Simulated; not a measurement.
# Two runs on Ir

System: Ir (Fm-3m, 1 atom in the cell).
Method of the first run: Kohn-Sham DFT of a periodic cell, r2SCAN, built-in PAW, no spin polarisation.

The structure derives from an entry of the Crystallography Open Database. Text and figures count atoms from 1; the logs count them from 0 in places.

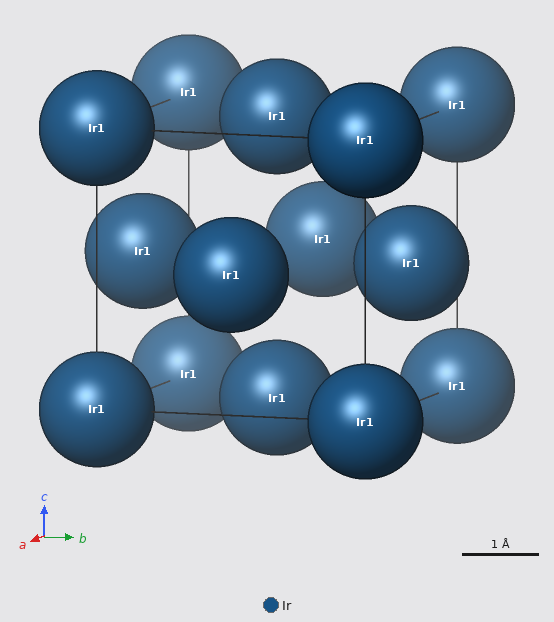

Fig. 1: The structure as given in the input (spheres-only view of the cell 4 times as large as that of the calculation, set on its symmetry axes, seen slightly off an axis; atoms are numbered from 1 in the order of the input). An atom can appear more than once, as a periodic image.

### Input, the first run
```yaml
crystal:
  lattice:
    - [0.0, 1.8897103398, 1.8897103398]
    - [1.8897103398, 0.0, 1.8897103398]
    - [1.8897103398, 1.8897103398, 0.0]
  atoms:
    - { symbol: Ir, position: [0.0, 0.0, 0.0] }
hamiltonian:
  xc: r2scan
  pseudopotentials: { kind: paw }
kpoints:
  mp_grid: { grid: [12, 12, 12] }
scf:
  occupations: { method: fermi_dirac, width: 0.05 }
output:
  forces: true
  stress: true
  eigenvalues: true
```

Command:
```bash
dft run input.yaml --threads 2 --pin off --max-ram 5632MiB --backend cpu --events-out ev --progress --plain --runs-dir out
```

Hardware: 2 threads of Arm Neoverse V1, 24 GiB of memory available, shared host.

### Output, shortened to warnings, some set-up lines, iterations and results (the first run)
```
Basis set: ecut = 500 eV, 331 PW (Γ), exchange–correlation on 80×80×80 points (64 copies of the dense FFT grid, shifted against one another)
Symmetry: 48 space group operations
k-points: 72 of 1728
Initial density: superposition of atomic densities (neutral atoms: chi_scale 0, normalization atom), corrected by the library's trained network
[...]
SCF iter   1: F=—  HF=-11948.668381 eV  |F-HF|=—  |Δ(HF+E_count)|=         —  Δρ=1.12e-2  dr2=7.78e-3  dr2_τ=4.47e-2  ethr=1.77e-3  ⟨swp⟩=5.4  Hψ=5342  notcnv=0
SCF iter   2: F=—  HF=-11948.698784 eV  |F-HF|=—  |Δ(HF+E_count)|=   3.04e-2  Δρ=5.00e-3  dr2=8.78e-4  dr2_τ=4.29e-4  ethr=4.58e-5  ⟨swp⟩=2.0  Hψ=2153  notcnv=0  defer=6
SCF iter   3: F=—  HF=-11948.699399 eV  |F-HF|=—  |Δ(HF+E_count)|=   6.15e-4  Δρ=1.41e-3  dr2=6.47e-5  dr2_τ=2.16e-5  ethr=5.16e-6  ⟨swp⟩=2.0  Hψ=1241  notcnv=0  defer=6
SCF iter   4: F=—  HF=-11948.699457 eV  |F-HF|=—  |Δ(HF+E_count)|=   5.73e-5  Δρ=1.09e-4  dr2=4.73e-7  dr2_τ=9.10e-8  ethr=3.80e-7  ⟨swp⟩=2.3  Hψ=1363  notcnv=0  defer=6
SCF iter   5: F=-11948.699457 eV  HF=-11948.699457 eV  |F-HF|=1.10e-8  |Δ(HF+E_count)|=   7.94e-7  Δρ=2.34e-5  dr2=5.08e-8  dr2_τ=7.13e-9  ethr=2.78e-9  ⟨swp⟩=2.2  Hψ=1493  …
SCF iter   6: F=-11948.699457 eV  HF=-11948.699457 eV  |F-HF|=3.37e-10  |Δ(HF+E_count)|=   7.15e-9  Δρ=4.47e-6  dr2=1.69e-9  dr2_τ=2.05e-10  ethr=2.99e-10  ⟨swp⟩=2.3  Hψ=3182 …
SCF 1 converged in 6 iterations: F = -11948.699457 eV  dr2 = 1.69e-9
SCF converged after 6 iterations
Free energy (F): -11948.699457 eV
Harris-Foulkes:  -11948.699457 eV  (|F-HF|=3.37e-10)
Internal energy: -11948.695242 eV  (E = F + TS)
E sigma→0 (E₀):  -11948.697350 eV
Entropy (-TS):   -0.004216 eV (-4.216 meV/atom)
Fermi energy:    27.183454 eV
--- Per-component energies (eV) ---
  E_band       = -78.095064
  E_kinetic    = 625.998022
  E_local      = -1011.828127  (includes V_loc(G=0)·N_el)
  E_nonlocal   = 74.092133
  E_hartree    = 393.923447
  E_xc         = -256.429944
  E_vxc        = -334.971436  (∫ρ·V_xc dr)
  E_paw        = -9249.951730  (= ΣΔE_a)
  E_vpaw       = -239.997510  (= ΣTr[D̂ρ^β])
  E_aug_tail   = -0.000023  (compensation charges beyond the density's cutoff)
  E_vtau       = 20.766298  (kinetic-family band-sum trace: ∫τ·v_τ [+ j·A + Jᵃ·Aᵃ] dr)
  E_ewald      = -2524.182127
  E_core_change = -0.316894  (= ΣΔE_core)
  E_smearing   = -0.004216  (= −TS)
  E_closure    = 0.000000  (closes the sum)
  Σ components = -11948.699457   (vs F -11948.699457, Δ=0.00e0)
--- Forces (eV/Å), atoms counted from 1 ---
  atom   1  Ir    -0.00000000    -0.00000000     0.00000000
  max |Σ_I F_I| component: 6.57e-32 eV/Å
--- Stress (GPa, compression-positive) ---
       21.429040       0.000000      -0.000000
       -0.000000      21.429040       0.000000
       -0.000000       0.000000      21.429040
  P = ⅓ Tr σ = 21.4290 GPa (214.290 kbar)
```

For the second run the input was changed thus:
```diff
-  xc: r2scan
+  xc: pbe
```

What does this change do to the results?

The total energies belong to different methods, so their difference says nothing on which is more stable or more accurate. The pressure goes from 21.43 to 29.40 GPa. The functional changes from r2SCAN to PBE. The number of SCF iterations is the same. The default cutoff goes from 500 to 420 eV with the change. The plane waves at Γ go from 331 to 259.

### Output, shortened to warnings, some set-up lines, iterations and results (the second run)
```
Basis set: ecut = 420 eV, 259 PW (Γ), exchange–correlation on 36×36×36 points (8 copies of the dense FFT grid, shifted against one another)
Symmetry: 48 space group operations
k-points: 72 of 1728
Initial density: superposition of atomic densities (neutral atoms: chi_scale 0, normalization atom), corrected by the library's trained network
[...]
SCF iter   1: F=—  HF=-11935.244807 eV  |F-HF|=—  |Δ(HF+E_count)|=         —  Δρ=5.01e-3  dr2=6.59e-4  ethr=1.77e-3  ⟨swp⟩=5.1  Hψ=4846  notcnv=0
SCF iter   2: F=—  HF=-11935.245157 eV  |F-HF|=—  |Δ(HF+E_count)|=   3.50e-4  Δρ=2.51e-3  dr2=1.48e-4  ethr=3.88e-6  ⟨swp⟩=1.9  Hψ=1736  notcnv=0
SCF iter   3: F=—  HF=-11935.245384 eV  |F-HF|=—  |Δ(HF+E_count)|=   2.27e-4  Δρ=4.89e-4  dr2=2.45e-5  ethr=8.73e-7  ⟨swp⟩=2.0  Hψ=1269  notcnv=0
SCF iter   4: F=—  HF=-11935.245377 eV  |F-HF|=—  |Δ(HF+E_count)|=   7.24e-6  Δρ=1.03e-4  dr2=6.54e-7  ethr=1.44e-7  ⟨swp⟩=2.3  Hψ=1308  notcnv=0
SCF iter   5: F=-11935.245377 eV  HF=-11935.245377 eV  |F-HF|=4.74e-9  |Δ(HF+E_count)|=   1.28e-7  Δρ=1.52e-5  dr2=9.02e-9  ethr=3.85e-9  ⟨swp⟩=2.1  Hψ=1244  notcnv=0
SCF iter   6: F=-11935.245377 eV  HF=-11935.245377 eV  |F-HF|=2.29e-10  |Δ(HF+E_count)|=   6.45e-9  Δρ=2.01e-6  dr2=4.02e-10  ethr=5.31e-11  ⟨swp⟩=2.2  Hψ=2963  notcnv=0
SCF 1 converged in 6 iterations: F = -11935.245377 eV  dr2 = 4.02e-10
SCF converged after 6 iterations
Free energy (F): -11935.245377 eV
Harris-Foulkes:  -11935.245377 eV  (|F-HF|=2.29e-10)
Internal energy: -11935.241027 eV  (E = F + TS)
E sigma→0 (E₀):  -11935.243202 eV
Entropy (-TS):   -0.004350 eV (-4.350 meV/atom)
Fermi energy:    27.431767 eV
--- Per-component energies (eV) ---
  E_band       = -59.697986
  E_kinetic    = 625.849089
  E_local      = -1009.315123  (includes V_loc(G=0)·N_el)
  E_nonlocal   = 72.758983
  E_hartree    = 392.418552
  E_xc         = -269.113748
  E_vxc        = -301.653315  (∫ρ·V_xc dr)
  E_paw        = -9223.656709  (= ΣΔE_a)
  E_vpaw       = -232.175456  (= ΣTr[D̂ρ^β])
  E_aug_tail   = 0.000057  (compensation charges beyond the density's cutoff)
  E_ewald      = -2524.182127
  E_smearing   = -0.004350  (= −TS)
  E_closure    = 0.000000  (closes the sum)
  Σ components = -11935.245377   (vs F -11935.245377, Δ=0.00e0)
--- Forces (eV/Å), atoms counted from 1 ---
  atom   1  Ir     0.00000000     0.00000000     0.00000000
  max |Σ_I F_I| component: 1.40e-31 eV/Å
--- Stress (GPa, compression-positive) ---
       29.402644      -0.000000       0.000000
       -0.000000      29.402644      -0.000000
        0.000000       0.000000      29.402644
  P = ⅓ Tr σ = 29.4026 GPa (294.026 kbar)
```

### The two runs side by side

| quantity | the first run | the second run |
| --- | --- | --- |
| outcome | converged | converged |
| free energy per atom (eV) | −11948.6995 | −11935.2454 |
| energy per atom, smearing taken to zero (eV) | −11948.6973 | −11935.2432 |
| gap on the mesh (eV) | 0.00 | 0.00 |
| pressure (GPa) | 21.43 | 29.40 |
| largest force (eV/Å) | 0.000 | 0.000 |
| SCF iterations | 6 | 6 |
| irreducible k-points | 72 | 72 |
| plane waves at Γ | 331 | 259 |
| wall time (shared host) | 1.1 s | 0.58 s |

For both runs: Spin–orbit coupling is left out, which matters for Ir. For the first run: The cell is under a pressure of 21 GPa at this level, so it is not at its volume of zero pressure. For the second run: The cell is under a pressure of 29 GPa at this level, so it is not at its volume of zero pressure.
